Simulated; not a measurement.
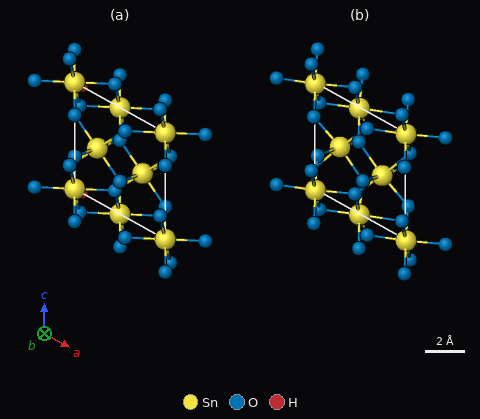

The structure of a defect cell of composition Sn4HO8 (cell charge +1) before (left) and after (right) a relaxation, at one scale.

The picture is a ball-and-stick view of the cell of the calculation, seen along the b axis.

Case: H interstitial, charge +1, atoms relaxed.

These are results of an electronic-structure code, DFT PBE, scalar-relativistic, plane waves, PAW, not measurements. Settings: plane-wave cutoff 420 eV; k-point mesh 3 × 3 × 3; occupations gaussian; smearing width 0.02 eV; no spin polarisation; atoms relaxed in a fixed cell; force threshold 0.02 eV/Å; at most 60 steps.

What changed between the two?

Answer. The largest move is that of the H atom, 0.69 Å roughly along [−3 −2 1]. By element the largest moves are H 0.69 Å, O 0.37 Å, Sn 0.16 Å. The cell stays as it was. Some distances before and after: H–O 1.768 → 1.005 Å, O–Sn 2.089 → 2.234 Å, O–Sn 2.093 → 2.199 Å, O–Sn 2.093 → 2.042 Å. New near contacts form, among them: H–O (1.77 → 1.01 Å). Among the angles between lasting bonds that change: O–Sn–O 90.0° → 81.8°, Sn–O–Sn 101.6° → 109.3°, O–Sn–O 180.0° → 172.4°. After 7 geometry steps the energy has fallen by 2.503 eV per cell of the calculation. The largest force component goes from 1.7 to 0.0097 eV/Å. The run took 46 s on 4 threads of Intel(R) Xeon(R) Platinum 8375C CPU @ 2.90GHz (Ice Lake) (shared host), peak memory 0.61 GiB.

Limits of the set-up: the periodic images lie only 5.8 Å apart, so the values are limited by the cell's size; the cell is charged, on a uniform background, and energies carry no finite-size correction.
